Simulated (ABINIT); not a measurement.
**Phonon calculation of SnTe (part 2 of 3)**

Continued. System: SnTe (Fm-3m, 2 atoms in the cell). Method: Kohn-Sham DFT of a periodic cell, LDA, PseudoDojo NC SR LDA v0.4.1 standard, no spin polarisation (ABINIT 10.8.3); cutoff 1088.46 eV, 4×4×4 k-mesh, fixed occupations. The structure derives from an entry of the Crystallography Open Database. The settings are looser than a standard set-up, so the numbers are not reference values.

Geometry of the input (Å; fractional positions):
```
0.0000  3.1164  3.1164
3.1164  0.0000  3.1164
3.1164  3.1164  0.0000
Te 0.5000  0.5000  0.5000
Sn 0.0000  0.0000  0.0000
```

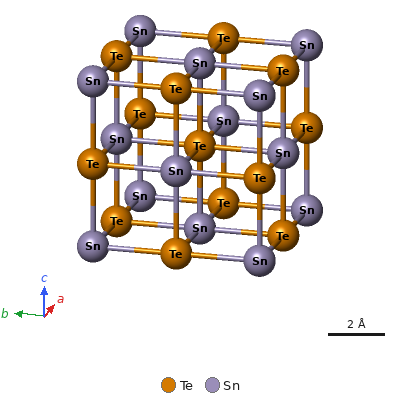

Figure 1. The structure (ball-and-stick view of the cell 4 times as large as that of the calculation, set on its symmetry axes, seen at an oblique angle).

### Log, continued
```
--- !ResultsGS
iteration_state: {dtset: 1, }
comment   : Summary of ground state results
lattice_vectors:
- [  0.0000000,   5.8890576,   5.8890576, ]
- [  5.8890576,   0.0000000,   5.8890576, ]
- [  5.8890576,   5.8890576,   0.0000000, ]
lattice_lengths: [   8.32839,    8.32839,    8.32839, ]
lattice_angles: [ 60.000,  60.000,  60.000, ] # degrees, (23, 13, 12)
lattice_volume:   4.0847681E+02
convergence: {deltae: -1.583E-11, res2:  6.696E-16, residm:  2.989E-16, diffor: null, }
etotal    :  -1.83231168E+02
entropy   :   0.00000000E+00
fermie    :   1.94680124E-01
cartesian_stress_tensor: # hartree/bohr^3
- [ -1.29136615E-05,   0.00000000E+00,   0.00000000E+00, ]
- [  0.00000000E+00,  -1.29136615E-05,   0.00000000E+00, ]
- [  0.00000000E+00,   0.00000000E+00,  -1.29136615E-05, ]
pressure_GPa:   3.7993E-01
xred      :
- [  5.0000E-01,   5.0000E-01,   5.0000E-01, Te]
- [  0.0000E+00,   0.0000E+00,   0.0000E+00, Sn]
cartesian_forces: # hartree/bohr
- [ -0.00000000E+00,  -0.00000000E+00,  -0.00000000E+00, ]
- [ -0.00000000E+00,  -0.00000000E+00,  -0.00000000E+00, ]
force_length_stats: {min:   0.00000000E+00, max:   0.00000000E+00, mean:   0.00000000E+00, }
...

 Integrated electronic density in atomic spheres:
 ------------------------------------------------
 Atom  Sphere_radius  Integrated_density
    1        2.00000         11.93311761
    2        2.00000         10.52528866
================================================================================

 ----iterations are completed or convergence reached----

 Mean square residual over all n,k,spin=   19.933E-19; max=  29.889E-17
 reduced coordinates (array xred) for    2 atoms
       0.500000000000      0.500000000000      0.500000000000
       0.000000000000      0.000000000000      0.000000000000
 rms dE/dt=  0.0000E+00; max dE/dt=  0.0000E+00; dE/dt below (all hartree)
    1       0.000000000000      0.000000000000      0.000000000000
    2       0.000000000000      0.000000000000      0.000000000000

 cartesian coordinates (angstrom) at end:
    1      3.11635508796023     3.11635508796023     3.11635508796023
    2      0.00000000000000     0.00000000000000     0.00000000000000

 cartesian forces (hartree/bohr) at end:
    1     -0.00000000000000    -0.00000000000000    -0.00000000000000
    2     -0.00000000000000    -0.00000000000000    -0.00000000000000
 frms,max,avg= 0.0000000E+00 0.0000000E+00   0.000E+00  0.000E+00  0.000E+00 h/b

 cartesian forces (eV/Angstrom) at end:
    1     -0.00000000000000    -0.00000000000000    -0.00000000000000
    2     -0.00000000000000    -0.00000000000000    -0.00000000000000
 frms,max,avg= 0.0000000E+00 0.0000000E+00   0.000E+00  0.000E+00  0.000E+00 e/A
 length scales=  8.328385166000  8.328385166000  8.328385166000 bohr
              =  4.407191630480  4.407191630480  4.407191630480 angstroms
 Fermi (or HOMO) energy (hartree) =   0.19468   Average Vxc (hartree)=  -0.38158
 Eigenvalues (hartree) for nkpt=  10  k points:
 kpt#   1, nband= 15, wtk=  0.09375, kpt= -0.1250 -0.2500  0.0000 (reduced coord)
  -1.15619   -1.15619   -1.15599   -1.15597   -1.15597   -0.59617   -0.59593   -0.59562
  -0.59546   -0.59544   -0.25826   -0.03201    0.10540    0.11042    0.17407
 prteigrs : prtvol=0 or 1, do not print more k-points.

--- !EnergyTerms
iteration_state     : {dtset: 1, }
comment             : Components of total free energy in Hartree
kinetic             :  1.03590220594151E+02
hartree             :  4.36761322375524E+01
xc                  : -4.59726157702352E+01
Ewald energy        : -1.08699818882337E+02
psp_core            :  5.04087147663357E+00
local_psp           : -1.29784076305316E+02
non_local_psp       : -5.10818808674484E+01
total_energy        : -1.83231167517000E+02
total_energy_eV     : -4.98597407160712E+03
band_energy         : -1.75166317859691E+01
...

 Cartesian components of stress tensor (hartree/bohr^3)
  sigma(1 1)= -1.29136615E-05  sigma(3 2)=  0.00000000E+00
  sigma(2 2)= -1.29136615E-05  sigma(3 1)=  0.00000000E+00
  sigma(3 3)= -1.29136615E-05  sigma(2 1)=  0.00000000E+00

-Cartesian components of stress tensor (GPa)         [Pressure=  3.7993E-01 GPa]
- sigma(1 1)= -3.79933037E-01  sigma(3 2)=  0.00000000E+00
- sigma(2 2)= -3.79933037E-01  sigma(3 1)=  0.00000000E+00
- sigma(3 3)= -3.79933037E-01  sigma(2 1)=  0.00000000E+00

================================================================================
== DATASET  2 ==================================================================

--- !DatasetInfo
iteration_state: {dtset: 2, }
dimensions: {natom: 2, nkpt: 128, mband: 15, nsppol: 1, nspinor: 1, nspden: 1, mpw: 4945, }
cutoff_energies: {ecut:  40.0, pawecutdg:  -1.0, }
electrons: {nelect:   3.00000000E+01, charge:   0.00000000E+00, occopt:   1.00000000E+00, tsmear:   1.00000000E-02, }
meta: {optdriver: 1, rfelfd: 2, }
...

 mkfilename : getwfk/=0, take file _WFK from output of DATASET   1.

 Exchange-correlation functional for the present dataset will be:
  LDA: Perdew-Wang 92 LSD fit to Ceperley-Alder data - ixc=7
  J.P.Perdew and Y.Wang, PRB 45, 13244 (1992)

 Real(R)+Recip(G) space primitive vectors, cartesian coordinates (Bohr,Bohr^-1):
 R(1)=  0.0000000  5.8890576  5.8890576  G(1)= -0.0849032  0.0849032  0.0849032
 R(2)=  5.8890576  0.0000000  5.8890576  G(2)=  0.0849032 -0.0849032  0.0849032
 R(3)=  5.8890576  5.8890576  0.0000000  G(3)=  0.0849032  0.0849032 -0.0849032
 Unit cell volume ucvol=  4.0847681E+02 bohr^3
 Angles (23,13,12)=  6.00000000E+01  6.00000000E+01  6.00000000E+01 degrees
 setup1 : take into account q-point for computing boxcut.

 getcut: wavevector=  0.0000  0.0000  0.0000  ngfft=  48  48  48
         ecut(hartree)=     40.000   => boxcut(ratio)=   2.02435
--------------------------------------------------------------------------------

 ==>  initialize data related to q vector <==

 The list of irreducible perturbations for this q vector is:
    1)    idir= 1    ipert=   3
    2)    idir= 2    ipert=   3
    3)    idir= 3    ipert=   3

================================================================================

--------------------------------------------------------------------------------
 Perturbation wavevector (in red.coord.)   0.000000  0.000000  0.000000
 Perturbation : derivative vs k along direction   1
 The set of symmetries contains only one element for this perturbation.
 symkpt : not enough symmetry to change the number of k points.

--------------------------------------------------------------------------------

--------------------------------------------------------------------------------

 Initialisation of the first-order wave-functions :
  ireadwf=   0

--- !BeginCycle
iteration_state: {dtset: 2, }
solver: {iscf: -3, nstep: 80, nline: 4, wfoptalg: 0, }
tolerances: {tolwfr: 1.00E-18, }
...

     iter   2DEtotal(Ha)        deltaE(Ha) residm    vres2
-ETOT  1  -59.948523142231     -5.995E+01 1.378E+00 0.000E+00
 ETOT  2  -60.106647348140     -1.581E-01 4.519E-02 0.000E+00
 ETOT  3  -60.114127016208     -7.480E-03 1.705E-02 0.000E+00
 ETOT  4  -60.115025942134     -8.989E-04 1.014E-03 0.000E+00
 ETOT  5  -60.115146565058     -1.206E-04 4.171E-04 0.000E+00
 ETOT  6  -60.115164145815     -1.758E-05 2.158E-05 0.000E+00
 ETOT  7  -60.115166751092     -2.605E-06 9.512E-06 0.000E+00
 ETOT  8  -60.115167158122     -4.070E-07 4.146E-07 0.000E+00
 ETOT  9  -60.115167222876     -6.475E-08 2.387E-07 0.000E+00
 ETOT 10  -60.115167233726     -1.085E-08 8.931E-09 0.000E+00
 ETOT 11  -60.115167235558     -1.832E-09 7.119E-09 0.000E+00
 ETOT 12  -60.115167235869     -3.118E-10 2.657E-10 0.000E+00
 ETOT 13  -60.115167235923     -5.334E-11 2.140E-10 0.000E+00
 ETOT 14  -60.115167235932     -9.344E-12 8.006E-12 0.000E+00
 ETOT 15  -60.115167235934     -1.485E-12 6.476E-12 0.000E+00
 ETOT 16  -60.115167235934     -4.050E-13 2.428E-13 0.000E+00
 ETOT 17  -60.115167235934     -1.208E-13 1.968E-13 0.000E+00
 ETOT 18  -60.115167235934     -1.421E-14 7.396E-15 0.000E+00
 ETOT 19  -60.115167235934     -1.208E-13 5.993E-15 0.000E+00
 ETOT 20  -60.115167235934      1.066E-13 2.258E-16 0.000E+00
 ETOT 21  -60.115167235934      8.527E-14 1.829E-16 0.000E+00
 ETOT 22  -60.115167235934     -6.395E-14 6.910E-18 0.000E+00
 ETOT 23  -60.115167235934      0.000E+00 5.590E-18 0.000E+00
 ETOT 24  -60.115167235934      5.684E-14 9.971E-19 0.000E+00

 At SCF step   24   max residual=  9.97E-19 < tolwfr=  1.00E-18 =>converged.
================================================================================

 ----iterations are completed or convergence reached----

 Mean square residual over all n,k,spin=   53.762E-20; max=  99.711E-20
 dfpt_looppert : ek2=    5.1224843736E+01
          f-sum rule ratio=    1.0149931947E+00 (note : ecutsm/=0)
 Expectation of eigenvalue derivatives (hartree) for nkpt= 128  k points:
  (in case of degenerate eigenvalues, averaged derivative)
 kpt#   1, nband= 15, wtk=  0.00781, kpt= -0.1250 -0.2500  0.0000 (reduced coord)
   0.00004   -0.00003    0.00008   -0.00007   -0.00006    0.00123   -0.00106    0.00066
  -0.00055   -0.00033   -0.02556   -0.07081    0.16585    0.23522    0.25835
 prteigrs : prtvol=0 or 1, do not print more k-points.

 2DEtotal=   -0.6011516724E+02 Ha. Also 2DEtotal=   -0.163581703490E+04 eV
    (  non-var. 2DEtotal :   -6.0115167234E+01 Ha)

--------------------------------------------------------------------------------
 Perturbation wavevector (in red.coord.)   0.000000  0.000000  0.000000
 Perturbation : derivative vs k along direction   2
 The set of symmetries contains only one element for this perturbation.
 symkpt : not enough symmetry to change the number of k points.

--------------------------------------------------------------------------------

--------------------------------------------------------------------------------

 Initialisation of the first-order wave-functions :
  ireadwf=   0

--- !BeginCycle
iteration_state: {dtset: 2, }
solver: {iscf: -3, nstep: 80, nline: 4, wfoptalg: 0, }
tolerances: {tolwfr: 1.00E-18, }
...

     iter   2DEtotal(Ha)        deltaE(Ha) residm    vres2
-ETOT  1  -59.948523142049     -5.995E+01 1.378E+00 0.000E+00
 ETOT  2  -60.106647347959     -1.581E-01 4.519E-02 0.000E+00
 ETOT  3  -60.114127016027     -7.480E-03 1.705E-02 0.000E+00
 ETOT  4  -60.115025941953     -8.989E-04 1.014E-03 0.000E+00
 ETOT  5  -60.115146564878     -1.206E-04 4.171E-04 0.000E+00
 ETOT  6  -60.115164145634     -1.758E-05 2.158E-05 0.000E+00
 ETOT  7  -60.115166750911     -2.605E-06 9.512E-06 0.000E+00
 ETOT  8  -60.115167157941     -4.070E-07 4.146E-07 0.000E+00
 ETOT  9  -60.115167222695     -6.475E-08 2.387E-07 0.000E+00
 ETOT 10  -60.115167233545     -1.085E-08 8.931E-09 0.000E+00
 ETOT 11  -60.115167235377     -1.831E-09 7.119E-09 0.000E+00
 ETOT 12  -60.115167235689     -3.121E-10 2.657E-10 0.000E+00
 ETOT 13  -60.115167235742     -5.314E-11 2.140E-10 0.000E+00
 ETOT 14  -60.115167235751     -9.294E-12 8.006E-12 0.000E+00
 ETOT 15  -60.115167235753     -1.720E-12 6.476E-12 0.000E+00
 ETOT 16  -60.115167235753     -4.690E-13 2.428E-13 0.000E+00
 ETOT 17  -60.115167235753      2.132E-13 1.968E-13 0.000E+00
 ETOT 18  -60.115167235753     -1.421E-13 7.396E-15 0.000E+00
 ETOT 19  -60.115167235753      5.684E-14 5.993E-15 0.000E+00
 ETOT 20  -60.115167235753     -5.684E-14 2.258E-16 0.000E+00
 ETOT 21  -60.115167235753      2.132E-14 1.829E-16 0.000E+00
 ETOT 22  -60.115167235753     -7.105E-15 6.910E-18 0.000E+00
 ETOT 23  -60.115167235753     -4.974E-14 5.590E-18 0.000E+00
 ETOT 24  -60.115167235753      3.553E-14 9.971E-19 0.000E+00

 At SCF step   24   max residual=  9.97E-19 < tolwfr=  1.00E-18 =>converged.
================================================================================

 ----iterations are completed or convergence reached----

 Mean square residual over all n,k,spin=   53.814E-20; max=  99.711E-20
 dfpt_looppert : ek2=    5.1224843736E+01
          f-sum rule ratio=    1.0149931946E+00 (note : ecutsm/=0)
 Expectation of eigenvalue derivatives (hartree) for nkpt= 128  k points:
  (in case of degenerate eigenvalues, averaged derivative)
 kpt#   1, nband= 15, wtk=  0.00781, kpt= -0.1250 -0.2500  0.0000 (reduced coord)
  -0.00001   -0.00003   -0.00004   -0.00007   -0.00009    0.00093    0.00057   -0.00023
  -0.00062   -0.00093   -0.12271    0.33652    0.02533   -0.02401    0.14443
 prteigrs : prtvol=0 or 1, do not print more k-points.

 2DEtotal=   -0.6011516724E+02 Ha. Also 2DEtotal=   -0.163581703489E+04 eV
    (  non-var. 2DEtotal :   -6.0115167233E+01 Ha)

--------------------------------------------------------------------------------
 Perturbation wavevector (in red.coord.)   0.000000  0.000000  0.000000
 Perturbation : derivative vs k along direction   3
 The set of symmetries contains only one element for this perturbation.
 symkpt : not enough symmetry to change the number of k points.

--------------------------------------------------------------------------------

--------------------------------------------------------------------------------

 Initialisation of the first-order wave-functions :
  ireadwf=   0

--- !BeginCycle
iteration_state: {dtset: 2, }
solver: {iscf: -3, nstep: 80, nline: 4, wfoptalg: 0, }
tolerances: {tolwfr: 1.00E-18, }
...
```
